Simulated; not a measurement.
A series of calculations on ScF3

## 1. Relaxation

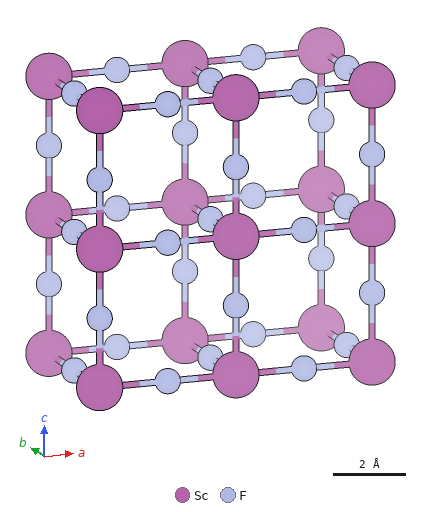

Solid ScF3 (set up in P4/mmm), before the relaxation. A ball-and-stick model of the cell of the calculation, repeated 2 × 1 × 2 with one cell outlined, seen slightly off an axis.

Case: biaxial strain in the a-b plane of +1.0 %; c and atoms relaxed.

Level of theory: DFT r2SCAN, scalar-relativistic, plane waves, PAW.

Input
```yaml
crystal:
  lattice:
    - [4.070612646, 0.0, 0.0]
    - [0.0, 4.070612646, 0.0]
    - [0.0, 0.0, 4.0061276932]
  atoms:
    - { symbol: Sc, position: [0.0, 0.0, 0.0] }
    - { symbol: F, position: [0.5, 0.0, 0.0] }
    - { symbol: F, position: [0.0, 0.5, 0.0] }
    - { symbol: F, position: [0.0, 0.0, 0.5] }
basis:
  ecutwfc: 500
kpoints:
  mp_grid: { grid: [6, 6, 6] }
hamiltonian:
  xc: r2scan
scf:
  occupations: { method: gaussian, width: 0.02 }
output:
  forces: true
  stress: true
  eigenvalues: true
relax:
  adjacent_minimum: "off"
  f_tol: 0.008
  max_steps: 40
  cell: { stress_tol: 0.015, fix: [a, b, gamma] }
```

Run as
```bash
dft run input.yaml --threads 1 --pin off --max-ram 2560MiB --backend cpu --events-out ev --progress --plain --runs-dir out
```

Q: Predict the outcome.

A: No atom moves by more than 0.005 Å relative to the cell. The drawn cell changes as follows: a = b unchanged at 4.071 Å, c 4.006 → 4.024 Å (+0.5 %); the volume changes by +0.5 %. Some distances before and after: Sc1–F4 2.003 → 2.012 Å. The space group stays P4/mmm (No. 123). Over 2 accepted moves (3 points after the start) the energy falls by 1.1 meV per cell of the calculation. All forces vanish by symmetry, so only the cell relaxes. The pressure goes from −1.27 to −1.71 GPa. At 1 point the geometry stayed and the basis and grid were re-selected for the new cell (energy shift of 0.2 meV per cell of the calculation at most each time).

Step by step:

```tsv
step	E − E(0), meV/atom	pressure, GPa	volume, Å³/atom	note
0	0.00	-1.27	16.595	
1	-0.20	-1.54	16.641	
2	-0.23	-1.71	16.671	
3	-0.28	-1.71	16.671	same geometry, new basis
```

## 2. Relaxation

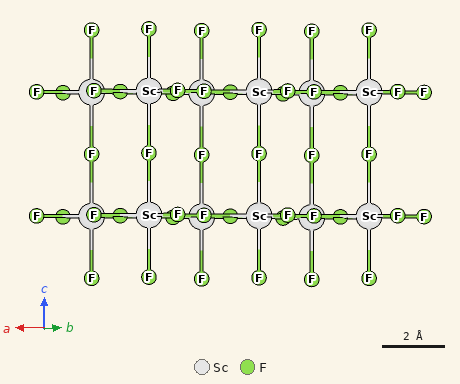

Crystalline ScF₃ (set up in Pm-3m), before the relaxation. Style: ball-and-stick. Shown: the cell of the calculation, repeated 2 × 1 × 1 with one cell outlined, from a free direction.

Level of theory: DFT r2SCAN, scalar-relativistic, plane waves, PAW.

The input:
```yaml
crystal:
  lattice:
    - [4.01245, 0.0, 0.0]
    - [0.0, 4.01245, 0.0]
    - [0.0, 0.0, 4.01245]
  atoms:
    - { symbol: Sc, position: [0.0, 0.0, 0.0] }
    - { symbol: F, position: [0.5, 0.0, 0.0] }
    - { symbol: F, position: [0.0, 0.5, 0.0] }
    - { symbol: F, position: [0.0, 0.0, 0.5] }
basis:
  ecutwfc: 500
kpoints:
  mp_grid: { grid: [6, 6, 6] }
hamiltonian:
  xc: r2scan
scf:
  occupations: { method: gaussian, width: 0.02 }
output:
  forces: true
  stress: true
  eigenvalues: true
  write_density: true
  write_potential: true
  elf: true
  volumetric_format: npy
relax:
  adjacent_minimum: "off"
  f_tol: 0.005
  max_steps: 80
  cell: { stress_tol: 0.05 }
```

Run as
```bash
dft run input.yaml --threads 1 --pin off --max-ram 2560MiB --backend cpu --events-out ev --progress --plain --runs-dir out
```

**Where does the relaxation end?**

After 2 accepted moves (3 points after the start) the energy has fallen by 0.9 meV per atom. All forces vanish by symmetry, so only the cell relaxes. Pressure: 1.35 GPa at the start and 0.00 GPa at the end. The SCF was repeated once at an unchanged geometry on a basis and grid sized afresh for the cell, which shifted the energy by 0.1 meV per atom at most. No atom moves by more than 0.005 Å relative to the cell. The volume changes by +1.3 %, with a = b = c 4.012 → 4.030 Å (+0.4 %). Some distances before and after: Sc1–F2 2.006 → 2.015 Å. The space group stays Pm-3m (No. 221).

History of the run:

| step | E − E(0), meV/atom | pressure, GPa | volume, Å³/atom | note |
| --- | --- | --- | --- | --- |
| 0 | 0.00 | 1.35 | 16.150 |  |
| 1 | -0.70 | 0.43 | 16.297 |  |
| 2 | -0.75 | 0.01 | 16.366 |  |
| 3 | -0.89 | 0.00 | 16.366 | same geometry, new basis |

## 3. A change

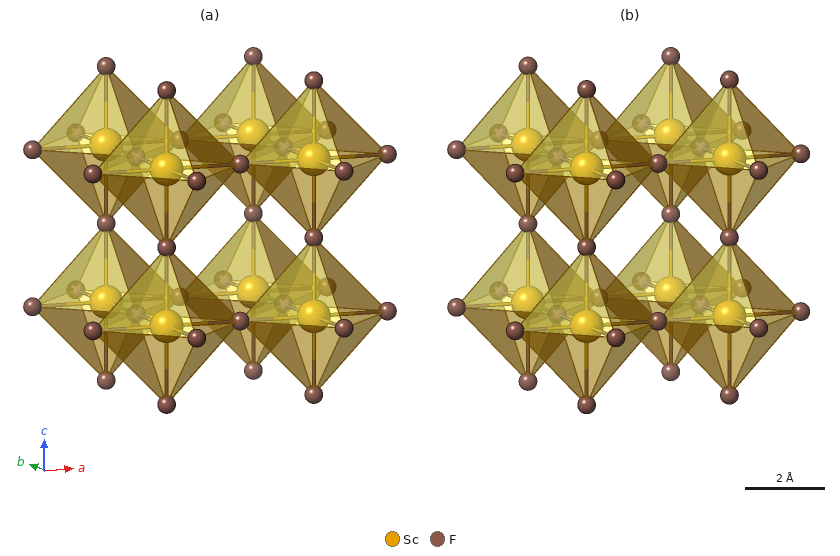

Left: crystalline ScF$_{3}$ (set up in Pm-3m). Right: the same structure after one change, at the same scale. The picture is a polyhedral view of the cell of the calculation, seen slightly off an axis.

Level of theory: DFT r2SCAN, scalar-relativistic, plane waves, PAW. Settings: plane-wave cutoff 500 eV; k-point mesh 6 × 6 × 6; occupations gaussian; smearing width 0.02 eV; no spin polarisation.

Q: What distinguishes the right structure from the left one?

A: Biaxial strain in the a–b plane, −3.0 %, is applied. The c axis and the atoms are relaxed.

Q: How do the computed properties respond?

A: The drawn cell changes as follows: a = b 4.030 → 3.909 Å (−3.0 %), c 4.030 → 4.049 Å (+0.5 %); the volume changes by −5.5 %. No atom moves by more than 0.005 Å relative to the cell. Among the bonded contacts that change: F–Sc 2.015 → 1.955 to 2.024 Å. The space group (tolerance 0.01 Å) goes from Pm-3m (No. 221) to P4/mmm (No. 123). It costs 27.9 meV per atom. Pressure: 0.0 GPa before, 6.6 GPa after. The principal stresses (compression positive) are 0.0 GPa along c and 9.8 GPa across it.

Wall-clock times with 4 atoms in the input, where recorded: r2SCAN single point, 7.1 s; r2SCAN cell relaxation (3 runs), 16 to 35 s each. They ran on one thread of various Arm Neoverse and Intel Xeon processors. This isn't a like-for-like benchmark. The hosts were shared with other jobs. The program was a development build.
